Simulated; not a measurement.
System InGaO3 (space group P6_3/mmc, No. 194); source of the atomic positions: coordinates from a relaxation at fixed volume with the program, DFT PBE, scalar-relativistic, plane waves, PAW.

```cif
data_structure
_symmetry_space_group_name_H-M 'P6_3/mmc'
_symmetry_Int_Tables_number 194
_cell_length_a 3.2296
_cell_length_b 3.2296
_cell_length_c 11.6634
_cell_angle_alpha 90.000
_cell_angle_beta 90.000
_cell_angle_gamma 120.000
_cell_volume 105.36
loop_
_atom_site_label
_atom_site_type_symbol
_atom_site_symmetry_multiplicity
_atom_site_Wyckoff_symbol
_atom_site_fract_x
_atom_site_fract_y
_atom_site_fract_z
_atom_site_occupancy
In1 In 2 a 0.00000 0.00000 0.00000 1
Ga1 Ga 2 c 0.33333 0.66667 0.25000 1
O1 O 4 f 0.33333 0.66667 0.08762 1
O2 O 2 b 0.00000 0.00000 0.25000 1
```

Describe the stacking along c, with columns A (0, 0), B (1/3, 2/3), C (2/3, 1/3) of the hexagonal mesh.

In(A) – O(B) – O(A)+Ga(B) – O(B) – In(A) – O(C) – O(A)+Ga(C) – O(C) (eight layers in 11.66 Å).

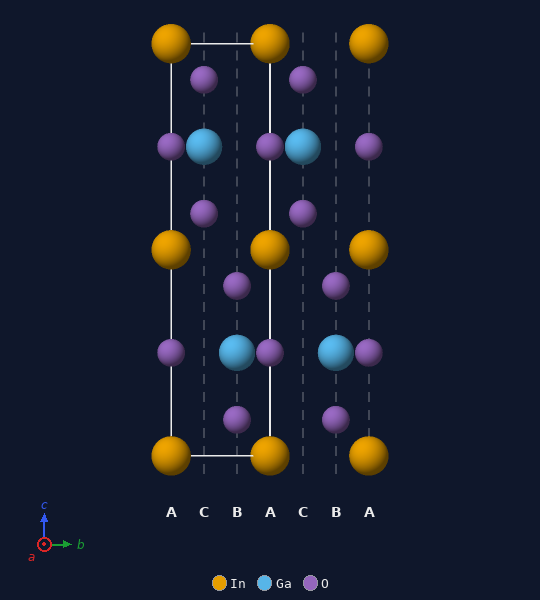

Projection along an edge of the hexagonal mesh, stacking direction c upwards. The dashed lines mark the three columns A (0, 0), B (1/3, 2/3) and C (2/3, 1/3). The sequence starts with the first layer at or above the cell's origin.

Time and hardware: the PBE fixed-volume relaxation behind this (10 atoms in its input) took 21 s on 2 threads of Arm Neoverse V2. Command: `dft run input.yaml --threads 2 --pin off --max-ram 5120MiB --backend cpu --events-out ev --progress --plain --runs-dir out`. The host was shared, so the time is rough. The program was a development build.
